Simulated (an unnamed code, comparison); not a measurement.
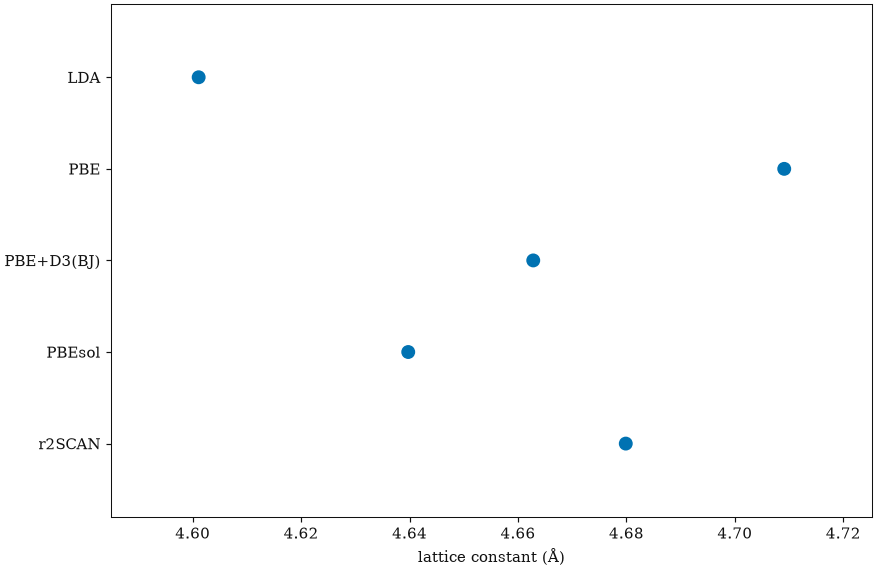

The plot gives the lattice constant a (P6_3/mmc, standard setting) of LaAuSb (YPtAs-type hexagonal), space group P6_3/mmc (No. 194) by several levels of theory; the measured value is left out.

How it was computed, with the unnamed code: density functional and related methods for the ideal system with static nuclei, beside a published experiment.

```
                setting  value
measurement temperature  298 K
```

The measurement: synchrotron powder XRD, Rietveld; arc-melted and annealed at 850 C, minor impurity phases.

Settings: LDA: 420 eV, k mesh 9×9×2, own relaxed cell; PBE: 420 eV, k mesh 9×9×2, own relaxed cell; PBE+D3(BJ): 420 eV, k mesh 9×9×2, own relaxed cell; PBEsol: 420 eV, k mesh 9×9×2, own relaxed cell; r2SCAN: 500 eV, k mesh 9×9×2, own relaxed cell.

> What does the experiment give, and which level comes nearest?

The measured value is 4.63838 ± 0.00006 Å. Nearest: PBEsol. From nearest to farthest: PBEsol 4.640 (under 0.05 % off); PBE+D3(BJ) 4.663 (+0.5 %); LDA 4.601 (−0.8 %); r2SCAN 4.680 (+0.9 %); PBE 4.709 (+1.5 %) (values in Å). The measurement lies within the span of the levels: LDA falls short and PBE overshoots, the usual pattern of over- and underbinding.

Caveats: about the measurement: powder sample contains secondary impurity phases; about the measurement and the calculation: same quantity in the same setting; measured at 298 K against static nuclei.

Notes kept with the whole set of runs made for this paper; some concern runs or levels that aren't shown here:
- Cells, moduli and phonons were computed without spin-orbit coupling.

Wall times with 12 atoms in the input, where recorded: PBE single point, 4.4 s; LDA cell relaxation, 2.1 min; PBEsol cell relaxation, 2.3 min; PBE+D3(BJ) cell relaxation, 2.3 min; PBE cell relaxation, 2.5 min; r2SCAN cell relaxation, 3.3 min. They ran on 4 threads of Arm Neoverse V1. Launch command: `dft run input.yaml --threads 4 --pin off --max-ram 10240MiB --backend cpu --events-out ev --progress --plain --runs-dir out`. This isn't a like-for-like benchmark. The hosts were shared, and the unnamed code was a development build.
